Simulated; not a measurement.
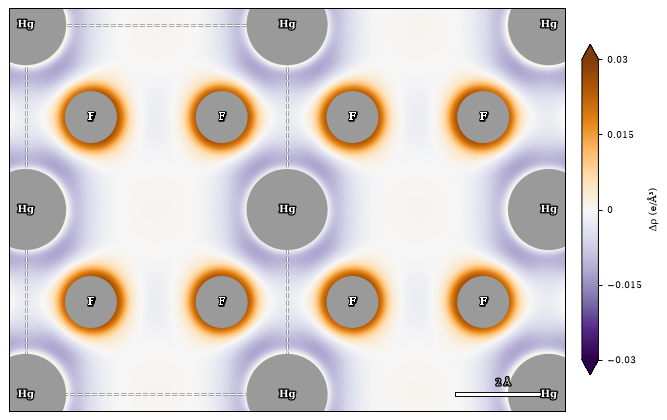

HgF2: difference of two self-consistent densities at the same geometry, ρ(r2SCAN) − ρ(PBE), on the (110) plane of the conventional cell. Grey discs cover the cores, where the PAW densities can't be compared. Cores are masked to 0.9 Å (Hg) and 0.6 Å (F).

Space group Fm-3m. Spin-orbit coupling, left out here, splits and shifts the levels of such heavy elements, by tenths of an eV up to several eV.

Both runs: unnamed code, scalar-relativistic, plane waves and PAW, same cutoff, k-points and PAW files (made with PBE).

```
Hg F
1.0
     5.54000    0.00000    0.00000
     0.00000    5.54000    0.00000
     0.00000    0.00000    5.54000
Hg F
4 8
Cartesian
  0.0000 0.0000 0.0000
  2.7700 2.7700 0.0000
  2.7700 0.0000 2.7700
  0.0000 2.7700 2.7700
  1.3850 1.3850 1.3850
  4.1550 4.1550 1.3850
  4.1550 1.3850 4.1550
  1.3850 4.1550 4.1550
  4.1550 1.3850 1.3850
  1.3850 4.1550 1.3850
  1.3850 1.3850 4.1550
  4.1550 4.1550 4.1550
```

> How does the change of level move the electrons?

Against PBE, and outside the masked cores, the largest gain lies at the edge of the masked core of F, and the largest loss, 0.012 e/Å³, lies 1.2 Å from a mercury nucleus and 1.2 Å from a fluorine one.
- Bader charges are Hg +1.30 and F −0.65 e with PBE and Hg +1.38 and F −0.69 e with r2SCAN.
- At this volume the pressure is 6 GPa with PBE and 0 GPa with r2SCAN.
- The gap on the mesh is 0.94 eV with PBE and 1.50 eV with r2SCAN.

Run times: 31 s (r2SCAN) and 28 s (base cell), on 1 thread of Arm Neoverse N1 (shared host).
